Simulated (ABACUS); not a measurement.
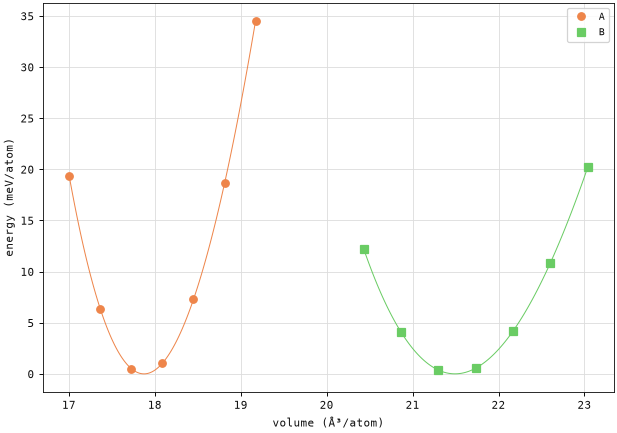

The figure compares two calculations of the energy against volume, each curve from its own zero. The first is for ZrS, space group Fm-3m (No. 225).

The cell holds 2 atoms.

Calculation (ABACUS 3.10.1): DFT in plane waves or numerical atomic orbitals with pseudopotentials, no spin polarisation; energies at scaled volumes of the given cell, shape and fractions fixed, counted from the fit's minimum, third-order Birch-Murnaghan fit. Level: PBE.

- k mesh: 9×9×9
- occupations: Fermi–Dirac
- smearing width: 0.05 eV
- potentials: PseudoDojo NC SR 0.4.1 PBE standard
- wave cutoff: 898 eV
- density cutoff: 3592 eV
- program settings: basis pw

In the second, Zr is replaced by Hg on all its sites, which gives HgS in the same structure. The second calculation uses k mesh 8×8×8.

> Which of A and B is the second calculation, and what did the change do?

B. The equilibrium volume rises from 17.87 to 21.49 Å³/atom (+20 %) and the bulk modulus falls from 133 to 67 GPa (−50 %).

For HgS, limits of the calculation: spin-orbit coupling left out, heavy elements.

V0 and the bulk modulus come from third-order Birch–Murnaghan fits.

Run times: 16 timed runs behind this (PBE equation of state; inputs of 2 atoms) needed 3.6 to 41 s of wall time each (median 5.3 s), on 4 MPI ranks of AMD EPYC 9R14 (Zen 4) or Intel Xeon 6975P-C (Granite Rapids). Launch command: `OMP_NUM_THREADS=1 mpirun -np 4 abacus > log`. The hosts were shared, so the times are rough.
